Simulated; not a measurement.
## A series of single points on CsH

System: CsH (I4mm, 2 atoms in the cell).
Method: DFT LDA, scalar-relativistic, plane waves, PAW, no spin polarisation.

The 6 runs differ only in the geometry, by a shift of atoms along one path in a fixed cell. The shift s is measured from run 4: Cs1 moves along the Cartesian direction (0.00, 0.00, 1.00). The structure derives from an entry of the Crystallography Open Database.

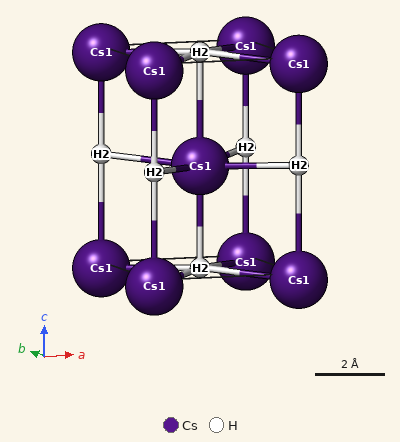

Figure 1. The structure of run 4 (ball-and-stick view of the cell 2 times as large as that of the calculation, set on its symmetry axes, seen slightly off an axis; atoms are numbered from 1 in the order of the input). An atom can appear more than once, as a periodic image.

**Input of run 4**
```yaml
crystal:
  lattice:
    - [0.0, 3.188, 3.188]
    - [3.188, 0.0, 3.188]
    - [3.188, 3.188, 0.0]
  atoms:
    - { symbol: Cs, position: [0.0294071518, 0.0294071518, -0.0294071518] }
    - { symbol: H, position: [0.5, 0.5, 0.5] }
basis:
  ecutwfc: 420
kpoints:
  mp_grid: { grid: [8, 8, 8] }
hamiltonian:
  xc: lda
scf:
  occupations: { method: gaussian, width: 0.05 }
output:
  forces: true
  stress: true
  eigenvalues: true
```

Command:
```bash
dft run input.yaml --threads 1 --pin off --max-ram 2560MiB --backend cpu --events-out ev --progress --plain --runs-dir out
```

Run 2 differs from it as follows:
```diff
-    - { symbol: Cs, position: [0.0294071518, 0.0294071518, -0.0294071518] }
+    - { symbol: Cs, position: [-0.0392095358, -0.0392095358, 0.0392095358] }
```

**Results, with one run withheld**

| run | shift s of Cs1 (Å) | free energy per atom, from the lowest run given (meV) | pressure (GPa) | gap on the mesh (eV) | force along the path (eV/Å) |
| --- | --- | --- | --- | --- | --- |
| 1 | −0.6875 | 38.48 | −0.66 | 2.16 | 0.399 |
| 2 | −0.4375 | ? | ? | ? | ? |
| 3 | −0.1250 | 0.00 | −1.24 | 1.96 | −0.029 |
| 4 | 0.0000 | 3.73 | −1.18 | 1.99 | −0.094 |
| 5 | 0.1875 | 18.78 | −0.94 | 2.08 | −0.241 |
| 6 | 0.2500 | 27.40 | −0.81 | 2.12 | −0.313 |

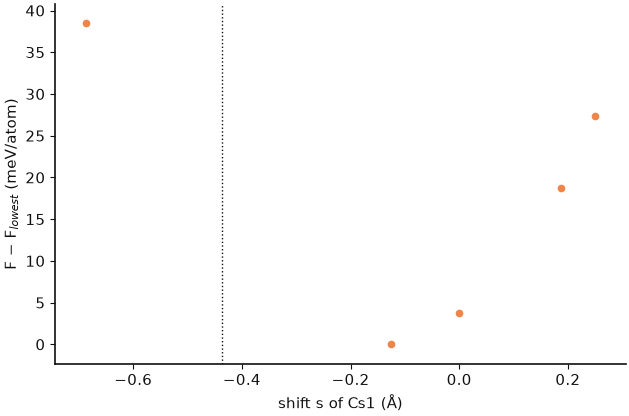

Figure 2. Free energy per atom of the runs given; the dotted line marks run 2.

Fit the runs given and predict run 2.

A cubic polynomial in the coordinate, fitted to the 5 runs given, misses them by at most 0.26 meV per atom. With x = s + 0.0750, it reads F = 0.84759 + 23.035 x + 164.79 x² + 43.885 x³ (meV per atom). At run 2 it gives 12.06 meV per atom, and the run itself gives 7.27. The slope of the fit gives a force −dF/ds of 0.158 eV/Å along the path (summed over the atoms that move), and the printed forces give 0.134 eV/Å. The fit has its minimum at s = −0.1470 Å. The fit misses that run by 4.79 meV per atom. The gap on the mesh lies between 1.96 eV (run 3) and 2.16 eV (run 1); run 2 has 2.01 eV. These are gaps of this functional on this mesh, which can miss the band edges; they aren't the measured gap.

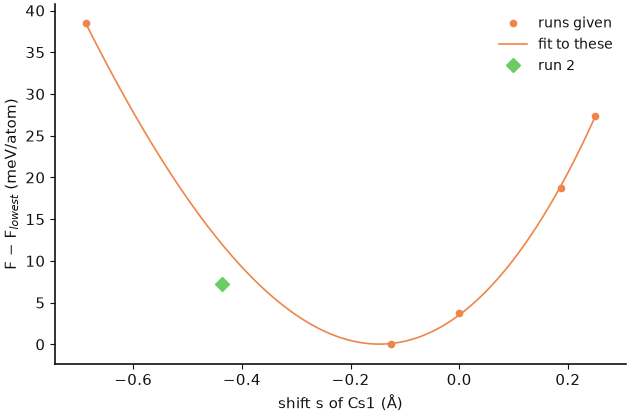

Figure 3. The fit and the withheld run.

**Output, shortened to warnings, some set-up lines, iterations and results (run 2)**
```
Basis set: ecut = 420 eV, 1243 PW (Γ)
Symmetry: 8 space group operations
k-points: 59 of 512 (time reversal used)
Initial density: superposition of atomic densities (neutral atoms: chi_scale 0, normalization atom), corrected by the library's trained network
[...]
SCF iter   1: F=—  HF=-5520.891037 eV  |F-HF|=—  |Δ(HF+E_count)|=         —  Δρ=7.80e-3  dr2=4.31e-2  ethr=1.77e-3  ⟨swp⟩=6.3  Hψ=4486  notcnv=0
SCF iter   2: F=—  HF=-5520.875994 eV  |F-HF|=—  |Δ(HF+E_count)|=   1.50e-2  Δρ=1.46e-3  dr2=1.08e-3  ethr=4.31e-4  ⟨swp⟩=2.0  Hψ=1226  notcnv=0
SCF iter   3: F=—  HF=-5520.875774 eV  |F-HF|=—  |Δ(HF+E_count)|=   2.20e-4  Δρ=4.92e-4  dr2=1.06e-4  ethr=1.08e-5  ⟨swp⟩=1.5  Hψ=563  notcnv=0
SCF iter   4: F=—  HF=-5520.875750 eV  |F-HF|=—  |Δ(HF+E_count)|=   2.42e-5  Δρ=5.33e-5  dr2=8.78e-7  ethr=1.06e-6  ⟨swp⟩=1.2  Hψ=560  notcnv=0
SCF iter   5: F=—  HF=-5520.875750 eV  |F-HF|=—  |Δ(HF+E_count)|=   8.13e-8  Δρ=4.64e-6  dr2=8.15e-9  ethr=8.78e-9  ⟨swp⟩=2.3  Hψ=826  notcnv=0
SCF iter   6: F=-5520.875750 eV  HF=-5520.875750 eV  |F-HF|=3.87e-10  |Δ(HF+E_count)|=  9.70e-10  Δρ=9.78e-7  dr2=7.02e-10  ethr=8.15e-11  ⟨swp⟩=3.0  Hψ=1901  notcnv=0
SCF 1 converged in 6 iterations: F = -5520.875750 eV  dr2 = 7.02e-10
SCF converged after 6 iterations
Free energy (F): -5520.875750 eV
Harris-Foulkes:  -5520.875750 eV  (|F-HF|=3.87e-10)
Internal energy: -5520.875750 eV  (E = F + TS)
E sigma→0 (E₀):  -5520.875750 eV
Fermi energy:    4.072844 eV
--- Per-component energies (eV) ---
  E_band       = -62.717346
  E_kinetic    = 154.751529
  E_local      = -267.477209  (includes V_loc(G=0)·N_el)
  E_nonlocal   = 33.771009
  E_hartree    = 88.787644
  E_xc         = -181.283990
  E_vxc        = -137.675798  (∫ρ·V_xc dr)
  E_paw        = -4903.276470  (= ΣΔE_a)
  E_vpaw       = -23.661203  (= ΣTr[D̂ρ^β])
  E_aug_tail   = -0.001026  (compensation charges beyond the density's cutoff)
  E_ewald      = -446.417794
  E_core_change = 0.270556  (= ΣΔE_core)
  E_smearing   = -0.000000  (= −TS)
  E_closure    = 0.000000  (closes the sum)
  Σ components = -5520.875750   (vs F -5520.875750, Δ=0.00e0)
--- Forces (eV/Å), atoms counted from 1 ---
  atom   1  Cs    -0.00000000     0.00000000     0.13398121
  atom   2  H     -0.00000000     0.00000000    -0.13397950
  max |Σ_I F_I| component: 1.71e-6 eV/Å
--- Stress (GPa, compression-positive) ---
       -1.318726       0.000000       0.000000
        0.000000      -1.318726      -0.000000
        0.000000       0.000000      -0.714504
  P = ⅓ Tr σ = -1.1173 GPa (-11.173 kbar)
```

Run times: 6 timed runs behind this (LDA single point; inputs of 2 atoms) took 1.9 to 2.5 s of wall time each (median 2 s), on one thread of virtual AMD Turin (Zen 5). The hosts were shared with other jobs. The program was a development build.
